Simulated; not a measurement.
## Ir4O: geometry relaxation (part 1 of 2)

- system: Ir4O (slab, 5 atoms in the cell)
- method: DFT r2SCAN, scalar-relativistic, plane waves, PAW, no spin polarisation

The structure derives from an entry of the Crystallography Open Database. The input holds or restrains some coordinates. It belongs to a series of runs on one base structure; here: O put at a bridge Ir-Ir site.

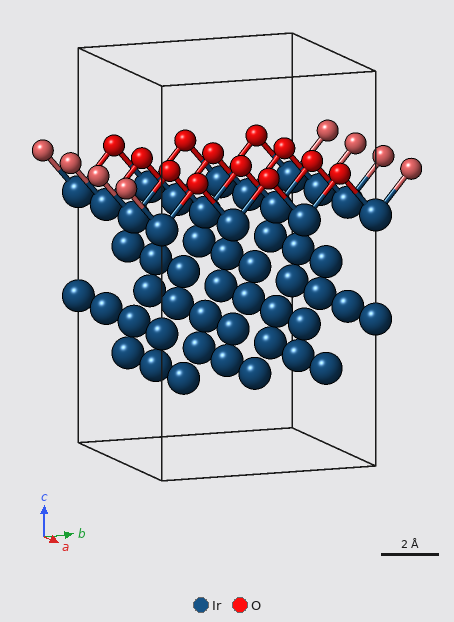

**Figure 1.** The starting structure (ball-and-stick view of the 3 × 3 repeat of the cell, with the vacuum cut short, seen slightly off an axis; neighbours outside the cell are drawn fainter). An atom can appear more than once, as a periodic image.

Key numbers

```csv
quantity,value
outcome,converged under the restraints of the input
electrons treated,74
free energy,−48359.5334 eV
"work function, top face",7.54 eV
"work function, bottom face",5.67 eV
Fermi energy,3.833 eV
gap on the k-point mesh,none (metallic)
final volume,183.00 Å³
work function (upper face),7.54 eV
"largest force (length of the vector) at the end, held atoms and coordinates included",1.228 eV/Å
hardware,"2 threads of Intel Xeon @ 2.50GHz (Skylake/Cascade Lake), 32 GiB of memory available, shared host"
wall time,3.1 min (CPU time 6 min)
peak memory,0.98 GiB
```

Notes

The program warns: the exchange-correlation potential is rough where the density is thin. Spin–orbit coupling is left out, which matters for Ir.

The input
```yaml
crystal:
  lattice:
    - [2.7182807111, 0.0, 0.0]
    - [0.0, 2.7182807111, 0.0]
    - [0.0, 0.0, 24.766344172]
  atoms:
    - { symbol: Ir, position: [0.5, 0.5, 0.3432076991] }
    - { symbol: Ir, position: [0.0, 0.0, 0.4208176488] }
    - { symbol: Ir, position: [0.5, 0.5, 0.4989389495] }
    - { symbol: Ir, position: [0.0, 0.0, 0.5725799416] }
    - { symbol: O, position: [0.0, 0.5, 0.6363761963] }
basis:
  ecutwfc: 500
kpoints:
  mp_grid: { grid: [11, 11, 1] }
hamiltonian:
  xc: r2scan
scf:
  occupations: { method: gaussian, width: 0.1 }
output:
  forces: true
  eigenvalues: true
  write_density: true
  write_potential: true
  elf: true
  volumetric_format: npy
relax:
  adjacent_minimum: "off"
  f_tol: 0.03
  max_steps: 70
  constraints: [{ sites: [0, 1] }]
efield:
  axis: 3
  dipole_correction: true
  ramp_width: 0.04
```

Launched with:
```bash
dft run input.yaml --threads 2 --pin off --max-ram 5120MiB --backend cpu --events-out ev --progress --plain --runs-dir out
```

What the program printed
```
Engine: dft, x86_64-unknown-linux-gnu
Pseudopotentials: kind: paw
Pseudopotential: Ir, paw, valence charge 17, recommended cutoff 500 eV (meta_gga), Ir.paw
Pseudopotential: O, paw, valence charge 6, recommended cutoff 500 eV (meta_gga), O.paw
Functional definition: r2SCAN
  parameter k0 = 0.174
  parameter k1 = 0.065
  parameter a1 = 4.9479
  exchange = r2scan_x(k0 = k0, k1 = k1, a1 = a1)
  correlation = r2scan_c
Crystal: 5 atoms, lattice volume = 183.000 Å³
Basis set: ecut = 500 eV, 4519 PW (Γ), exchange–correlation on 80×80×768 points (64 copies of the dense FFT grid, shifted against one another)
Bands: 45, of which v1, the nominal top of the filled ones, is band 37 counted from 1 (36 counted from 0)
Symmetry: 4 space group operations
Space group: Pmm2 (ITA 25), of the structure as read, at distance tolerance 5.7e-5 Å
k-points: 36 of 121
Non-local potential: Ir, projectors of the file, l = 0: 3, l = 1: 2, l = 2: 2, l = 3: 1
Non-local potential: O, projectors of the file, l = 0: 2, l = 1: 2, l = 2: 1
PAW form: soft (Blöchl's): semilocal exchange-correlation on the pseudo side does not see the compensation charge
PAW frozen core: Ir, regenerated for the run's functional (the file was generated under x = pbe(κ = 0.804, μ = 0.2195149727645171), c = pbe(β = 0.06672455060314922))
PAW frozen core: O, regenerated for the run's functional (the file was generated under x = pbe(κ = 0.804, μ = 0.2195149727645171), c = pbe(β = 0.06672455060314922))
PAW one-centre angular grid: Ir, 590 points (default); XC on 160 Gauss nodes
PAW one-centre angular grid: O, 302 points (default); XC on 160 Gauss nodes
Initial density: superposition of atomic densities (neutral atoms: chi_scale 0, normalization atom), corrected by the library's trained network
Initial wavefunctions: pseudopotential atomic-orbital guess
Functional: x = r2scan, c = r2scan; τ floored in thin density (d = 2e-4 eV/Å³)
SCF iter   1: F=—  HF=-48358.941729 eV  |F-HF|=—  |Δ(HF+E_count)|=         —  Δρ=1.77e-2  dr2=8.17e0  dr2_τ=2.14e-1  ethr=1.77e-3  p=-0.126 e·Å  D=-1.24e-1 V/Å  ΔV_dip=3.08 eV  dr2_dipole=3.50e0  V_vac-E_F(+/−)=8.42/5.34 eV  ⟨swp⟩=9.2  Hψ=8217  notcnv=0
efield: sawtooth ramp at fractional position 0.9698 (placed from the atoms, in the widest stretch of the axis that holds none; the zero of the levels goes with the place), width 0.0400; the density the first Hamiltonian is built on has a dipole p = -0.126 e·Å; the dipole correction subtracts the counter field D = -1.24e-1 V/Å, which shifts the + side's vacuum level by +3.08 eV against the − side's; the planar-averaged density in the ramp window peaks in size at 2.2e-5 e/Å³
preconditioner: auto → LDOS  [metal: Δε(μ)=0.029 eV  Ē_g=7.429 eV  σ=0.100 eV  W_gap=0.16  n_scr=30 (ndim 8)  ℏωp=17.8 eV  f_vac=0.592  D(μ)=4.73/eV (n_scr^D=16)  β→1.0]
SCF iter   2: F=—  HF=-48358.951389 eV  |F-HF|=—  |Δ(HF+E_count)|=   9.66e-3  Δρ=5.02e-3  dr2=2.32e-1  dr2_τ=6.94e-2  ethr=1.77e-3  p=-0.097 e·Å  D=-9.62e-2 V/Å  ΔV_dip=2.38 eV  dr2_dipole=1.03e-1  V_vac-E_F(+/−)=8.10/5.72 eV  ⟨swp⟩=2.0  Hψ=2097  notcnv=0  defer=67
SCF iter   3: F=—  HF=-48358.963201 eV  |F-HF|=—  |Δ(HF+E_count)|=   1.18e-2  Δρ=9.95e-4  dr2=5.27e-3  dr2_τ=3.30e-4  ethr=3.14e-4  p=-0.104 e·Å  D=-1.03e-1 V/Å  ΔV_dip=2.55 eV  dr2_dipole=1.53e-3  V_vac-E_F(+/−)=8.18/5.63 eV  ⟨swp⟩=1.8  Hψ=1878  notcnv=0  defer=67
SCF iter   4: F=—  HF=-48358.963583 eV  |F-HF|=—  |Δ(HF+E_count)|=   3.82e-4  Δρ=3.64e-4  dr2=1.76e-4  dr2_τ=6.00e-5  ethr=7.12e-6  p=-0.103 e·Å  D=-1.01e-1 V/Å  ΔV_dip=2.51 eV  dr2_dipole=3.54e-6  V_vac-E_F(+/−)=8.19/5.67 eV  ⟨swp⟩=2.3  Hψ=2781  notcnv=0  defer=67
SCF iter   5: F=—  HF=-48358.963684 eV  |F-HF|=—  |Δ(HF+E_count)|=   1.01e-4  Δρ=1.72e-4  dr2=1.22e-4  dr2_τ=6.25e-6  ethr=2.38e-7  p=-0.103 e·Å  D=-1.01e-1 V/Å  ΔV_dip=2.51 eV  dr2_dipole=1.22e-5  V_vac-E_F(+/−)=8.19/5.68 eV  ⟨swp⟩=3.0  Hψ=3433  notcnv=0  defer=67
SCF iter   6: F=-48358.963676 eV  HF=-48358.963680 eV  |F-HF|=4.17e-6  |Δ(HF+E_count)|=   3.91e-6  Δρ=5.73e-5  dr2=9.82e-6  dr2_τ=1.07e-6  ethr=3.04e-8  p=-0.102 e·Å  D=-1.01e-1 V/Å  ΔV_dip=2.51 eV  dr2_dipole=9.66e-7  V_vac-E_F(+/−)=8.19/5.68 eV  ⟨swp⟩=22.3  Hψ=18737  notcnv=0
SCF 1 converged in 6 iterations: F = -48358.963676 eV  dr2 = 9.82e-6
  greatest PAW one-centre occupation: 1.001 electrons in one spin orbital (limit 2), on the Ir atom at site 0 (counted from 0), in its partial waves of l = 1
relax step   1: F+E_penalty+E_count = -48358.96367599 eV  Δ(F+E_penalty+E_count) = +0.000e0 eV  max|allowed force component| = 5.005e0 eV/Å  Δτ_max = 0.0000 Å  (6 SCF iters, dr2 threshold 2.25e-5 eV, accepted)
Initial density: handed on by an earlier stage of this run
Initial wavefunctions: those handed on with the density
iter 1 solved again at ethr=2.13e-3 eV; its pass at ethr=3.10e-3 eV (dr2=1.57e0 eV) is discarded
SCF iter   1: F=—  HF=-48358.545919 eV  |F-HF|=—  |Δ(HF+E_count)|=         —  Δρ=1.61e-2  dr2=1.51e0  dr2_τ=7.71e0  ethr=2.13e-3  p=-0.102 e·Å  D=-1.01e-1 V/Å  ΔV_dip=2.51 eV  dr2_dipole=4.86e-1  V_vac-E_F(+/−)=8.12/5.61 eV  ⟨swp⟩=1.1  Hψ=6532  notcnv=0  defer=17
efield: sawtooth ramp at fractional position 0.9698 (handed on by an earlier solve), width 0.0400; the density the first Hamiltonian is built on has a dipole p = -0.102 e·Å; the dipole correction subtracts the counter field D = -1.01e-1 V/Å, which shifts the + side's vacuum level by +2.51 eV against the − side's; the planar-averaged density in the ramp window peaks in size at 6.6e-6 e/Å³
preconditioner: auto → LDOS  [metal: Δε(μ)=0.039 eV  Ē_g=7.643 eV  σ=0.100 eV  W_gap=0.22  n_scr=30 (ndim 8)  ℏωp=17.8 eV  f_vac=0.592  D(μ)=4.44/eV (n_scr^D=16)  β→1.0]
SCF iter   2: F=—  HF=-48359.572327 eV  |F-HF|=—  |Δ(HF+E_count)|=    1.03e0  Δρ=9.91e-3  dr2=9.19e-1  dr2_τ=5.03e-2  ethr=2.04e-3  p=-0.069 e·Å  D=-6.80e-2 V/Å  ΔV_dip=1.68 eV  dr2_dipole=2.21e-1  V_vac-E_F(+/−)=7.43/5.74 eV  ⟨swp⟩=2.1  Hψ=2998  notcnv=0  defer=17
SCF iter   3: F=—  HF=-48359.514805 eV  |F-HF|=—  |Δ(HF+E_count)|=   5.75e-2  Δρ=3.78e-3  dr2=1.33e-1  dr2_τ=2.97e-3  ethr=1.24e-3  p=-0.074 e·Å  D=-7.36e-2 V/Å  ΔV_dip=1.82 eV  dr2_dipole=3.75e-2  V_vac-E_F(+/−)=7.52/5.70 eV  ⟨swp⟩=2.2  Hψ=2739  notcnv=0  defer=67
SCF iter   4: F=—  HF=-48359.513322 eV  |F-HF|=—  |Δ(HF+E_count)|=   1.48e-3  Δρ=2.03e-3  dr2=5.22e-2  dr2_τ=5.76e-4  ethr=1.80e-4  p=-0.076 e·Å  D=-7.51e-2 V/Å  ΔV_dip=1.86 eV  dr2_dipole=1.18e-2  V_vac-E_F(+/−)=7.55/5.69 eV  ⟨swp⟩=1.9  Hψ=2167  notcnv=0  defer=67
SCF iter   5: F=—  HF=-48359.511502 eV  |F-HF|=—  |Δ(HF+E_count)|=   1.82e-3  Δρ=6.08e-4  dr2=8.06e-4  dr2_τ=1.14e-4  ethr=7.05e-5  p=-0.077 e·Å  D=-7.58e-2 V/Å  ΔV_dip=1.88 eV  dr2_dipole=3.78e-5  V_vac-E_F(+/−)=7.56/5.68 eV  ⟨swp⟩=1.8  Hψ=1902  notcnv=0  defer=67
SCF iter   6: F=—  HF=-48359.511471 eV  |F-HF|=—  |Δ(HF+E_count)|=   3.13e-5  Δρ=2.66e-4  dr2=4.35e-4  dr2_τ=2.36e-5  ethr=1.09e-6  p=-0.077 e·Å  D=-7.57e-2 V/Å  ΔV_dip=1.87 eV  dr2_dipole=1.33e-4  V_vac-E_F(+/−)=7.55/5.68 eV  ⟨swp⟩=2.8  Hψ=3100  notcnv=0  defer=67
SCF iter   7: F=-48359.511454 eV  HF=-48359.511466 eV  |F-HF|=1.17e-5  |Δ(HF+E_count)|=   5.31e-6  Δρ=9.47e-5  dr2=2.62e-5  dr2_τ=2.44e-6  ethr=1.35e-7  p=-0.076 e·Å  D=-7.55e-2 V/Å  ΔV_dip=1.87 eV  dr2_dipole=1.23e-8  V_vac-E_F(+/−)=7.55/5.68 eV  ⟨swp⟩=22.3  Hψ=18661  notcnv=0
SCF 2 converged in 7 iterations: F = -48359.511454 eV  dr2 = 2.62e-5
relax step   2: F+E_penalty+E_count = -48359.51145423 eV  Δ(F+E_penalty+E_count) = -5.478e-1 eV  max|allowed force component| = 3.160e-1 eV/Å  Δτ_max = 0.1926 Å  (7 SCF iters, dr2 threshold 1.00e-4 eV, accepted)
iter 1 solved again at ethr=5.53e-4 eV; its pass at ethr=3.10e-3 eV (dr2=4.09e-1 eV) is discarded
SCF iter   1: F=—  HF=-48358.569294 eV  |F-HF|=—  |Δ(HF+E_count)|=         —  Δρ=1.74e-2  dr2=4.23e-1  dr2_τ=5.03e0  ethr=5.53e-4  p=-0.076 e·Å  D=-7.55e-2 V/Å  ΔV_dip=1.87 eV  dr2_dipole=4.41e-4  V_vac-E_F(+/−)=7.54/5.68 eV  ⟨swp⟩=1.6  Hψ=6664  notcnv=0  defer=44
efield: sawtooth ramp at fractional position 0.9698 (handed on by an earlier solve), width 0.0400; the density the first Hamiltonian is built on has a dipole p = -0.076 e·Å; the dipole correction subtracts the counter field D = -7.55e-2 V/Å, which shifts the + side's vacuum level by +1.87 eV against the − side's; the planar-averaged density in the ramp window peaks in size at 1.6e-5 e/Å³
preconditioner: auto → LDOS  [metal: Δε(μ)=0.012 eV  Ē_g=7.805 eV  σ=0.100 eV  W_gap=0.07  n_scr=30 (ndim 8)  ℏωp=17.8 eV  f_vac=0.599  D(μ)=5.03/eV (n_scr^D=16)  β→1.0]
SCF iter   2: F=—  HF=-48359.533456 eV  |F-HF|=—  |Δ(HF+E_count)|=   9.64e-1  Δρ=7.05e-3  dr2=1.36e-1  dr2_τ=2.44e-2  ethr=5.53e-4  p=-0.060 e·Å  D=-5.90e-2 V/Å  ΔV_dip=1.46 eV  dr2_dipole=2.93e-2  V_vac-E_F(+/−)=7.15/5.69 eV  ⟨swp⟩=2.9  Hψ=3242  notcnv=0  defer=44
SCF iter   3: F=—  HF=-48359.523043 eV  |F-HF|=—  |Δ(HF+E_count)|=   1.04e-2  Δρ=1.74e-3  dr2=1.65e-2  dr2_τ=9.57e-4  ethr=1.84e-4  p=-0.073 e·Å  D=-7.18e-2 V/Å  ΔV_dip=1.78 eV  dr2_dipole=5.40e-3  V_vac-E_F(+/−)=7.46/5.68 eV  ⟨swp⟩=2.0  Hψ=2545  notcnv=0  defer=44
SCF iter   4: F=—  HF=-48359.524227 eV  |F-HF|=—  |Δ(HF+E_count)|=   1.18e-3  Δρ=8.87e-4  dr2=2.65e-3  dr2_τ=3.11e-4  ethr=2.22e-5  p=-0.074 e·Å  D=-7.31e-2 V/Å  ΔV_dip=1.81 eV  dr2_dipole=2.49e-5  V_vac-E_F(+/−)=7.48/5.67 eV  ⟨swp⟩=3.1  Hψ=3267  notcnv=0  defer=44
SCF iter   5: F=—  HF=-48359.523569 eV  |F-HF|=—  |Δ(HF+E_count)|=   6.58e-4  Δρ=1.96e-4  dr2=1.78e-4  dr2_τ=2.01e-5  ethr=3.58e-6  p=-0.075 e·Å  D=-7.46e-2 V/Å  ΔV_dip=1.85 eV  dr2_dipole=1.64e-5  V_vac-E_F(+/−)=7.51/5.66 eV  ⟨swp⟩=2.3  Hψ=2600  notcnv=0  defer=68
SCF iter   6: F=—  HF=-48359.523549 eV  |F-HF|=—  |Δ(HF+E_count)|=   2.04e-5  Δρ=8.83e-5  dr2=2.33e-5  dr2_τ=1.19e-6  ethr=2.41e-7  p=-0.075 e·Å  D=-7.46e-2 V/Å  ΔV_dip=1.85 eV  dr2_dipole=2.45e-6  V_vac-E_F(+/−)=7.51/5.67 eV  ⟨swp⟩=3.1  Hψ=3033  notcnv=0  defer=68
SCF iter   7: F=-48359.523552 eV  HF=-48359.523555 eV  |F-HF|=2.83e-6  |Δ(HF+E_count)|=   6.24e-6  Δρ=3.69e-5  dr2=4.94e-6  dr2_τ=2.75e-7  ethr=8.44e-9  p=-0.075 e·Å  D=-7.46e-2 V/Å  ΔV_dip=1.85 eV  dr2_dipole=1.70e-7  V_vac-E_F(+/−)=7.51/5.67 eV  ⟨swp⟩=22.4  Hψ=17303  notcnv=0
SCF 3 converged in 7 iterations: F = -48359.523552 eV  dr2 = 4.94e-6
relax step   3: F+E_penalty+E_count = -48359.52355224 eV  Δ(F+E_penalty+E_count) = -1.210e-2 eV  max|allowed force component| = 3.198e-1 eV/Å  Δτ_max = 0.1458 Å  (7 SCF iters, dr2 threshold 6.24e-6 eV, accepted)
SCF iter   1: F=—  HF=-48359.416531 eV  |F-HF|=—  |Δ(HF+E_count)|=         —  Δρ=6.17e-3  dr2=7.48e-2  dr2_τ=6.71e-1  ethr=8.06e-4  p=-0.075 e·Å  D=-7.46e-2 V/Å  ΔV_dip=1.85 eV  dr2_dipole=1.57e-2  V_vac-E_F(+/−)=7.50/5.65 eV  ⟨swp⟩=4.1  Hψ=3489  notcnv=0  defer=68
efield: sawtooth ramp at fractional position 0.9698 (handed on by an earlier solve), width 0.0400; the density the first Hamiltonian is built on has a dipole p = -0.075 e·Å; the dipole correction subtracts the counter field D = -7.46e-2 V/Å, which shifts the + side's vacuum level by +1.85 eV against the − side's; the planar-averaged density in the ramp window peaks in size at 1.5e-5 e/Å³
preconditioner: auto → LDOS  [metal: Δε(μ)=0.028 eV  Ē_g=7.746 eV  σ=0.100 eV  W_gap=0.16  n_scr=30 (ndim 8)  ℏωp=17.8 eV  f_vac=0.596  D(μ)=4.59/eV (n_scr^D=16)  β→1.0]
SCF iter   2: F=—  HF=-48359.534918 eV  |F-HF|=—  |Δ(HF+E_count)|=   1.18e-1  Δρ=2.71e-3  dr2=3.08e-2  dr2_τ=3.34e-3  ethr=1.01e-4  p=-0.079 e·Å  D=-7.81e-2 V/Å  ΔV_dip=1.93 eV  dr2_dipole=5.88e-3  V_vac-E_F(+/−)=7.62/5.69 eV  ⟨swp⟩=2.7  Hψ=3463  notcnv=0  defer=67
SCF iter   3: F=—  HF=-48359.533373 eV  |F-HF|=—  |Δ(HF+E_count)|=   1.55e-3  Δρ=8.62e-4  dr2=3.14e-3  dr2_τ=1.20e-4  ethr=4.16e-5  p=-0.077 e·Å  D=-7.57e-2 V/Å  ΔV_dip=1.88 eV  dr2_dipole=5.87e-4  V_vac-E_F(+/−)=7.55/5.67 eV  ⟨swp⟩=2.0  Hψ=2223  notcnv=0  defer=67
SCF iter   4: F=—  HF=-48359.533493 eV  |F-HF|=—  |Δ(HF+E_count)|=   1.20e-4  Δρ=4.11e-4  dr2=8.35e-4  dr2_τ=4.53e-5  ethr=4.24e-6  p=-0.077 e·Å  D=-7.60e-2 V/Å  ΔV_dip=1.88 eV  dr2_dipole=6.68e-5  V_vac-E_F(+/−)=7.55/5.67 eV  ⟨swp⟩=2.6  Hψ=2847  notcnv=0  defer=67
SCF iter   5: F=—  HF=-48359.533425 eV  |F-HF|=—  |Δ(HF+E_count)|=   6.80e-5  Δρ=1.11e-4  dr2=4.93e-5  dr2_τ=4.13e-6  ethr=1.13e-6  p=-0.076 e·Å  D=-7.56e-2 V/Å  ΔV_dip=1.87 eV  dr2_dipole=2.42e-6  V_vac-E_F(+/−)=7.54/5.67 eV  ⟨swp⟩=2.2  Hψ=2554  notcnv=0  defer=67
SCF iter   6: F=—  HF=-48359.533420 eV  |F-HF|=—  |Δ(HF+E_count)|=   4.73e-6  Δρ=5.66e-5  dr2=7.17e-6  dr2_τ=6.62e-7  ethr=6.66e-8  p=-0.076 e·Å  D=-7.56e-2 V/Å  ΔV_dip=1.87 eV  dr2_dipole=8.81e-7  V_vac-E_F(+/−)=7.54/5.67 eV  ⟨swp⟩=2.8  Hψ=2804  notcnv=0  defer=67
SCF iter   7: F=-48359.533420 eV  HF=-48359.533420 eV  |F-HF|=2.53e-7  |Δ(HF+E_count)|=   3.72e-7  Δρ=1.96e-5  dr2=1.11e-6  dr2_τ=7.17e-8  ethr=8.64e-9  p=-0.076 e·Å  D=-7.55e-2 V/Å  ΔV_dip=1.87 eV  dr2_dipole=1.51e-9  V_vac-E_F(+/−)=7.54/5.67 eV  ⟨swp⟩=22.1  Hψ=16772  notcnv=0
SCF 4 converged in 7 iterations: F = -48359.533420 eV  dr2 = 1.11e-6
relax step   4: F+E_penalty+E_count = -48359.53342005 eV  Δ(F+E_penalty+E_count) = -9.868e-3 eV  max|allowed force component| = 1.786e-2 eV/Å  Δτ_max = 0.0568 Å  (7 SCF iters, dr2 threshold 6.39e-6 eV, accepted)
iter 1 solved again at ethr=1.50e-9 eV; its pass at ethr=3.10e-3 eV (dr2=1.11e-6 eV) is discarded
```
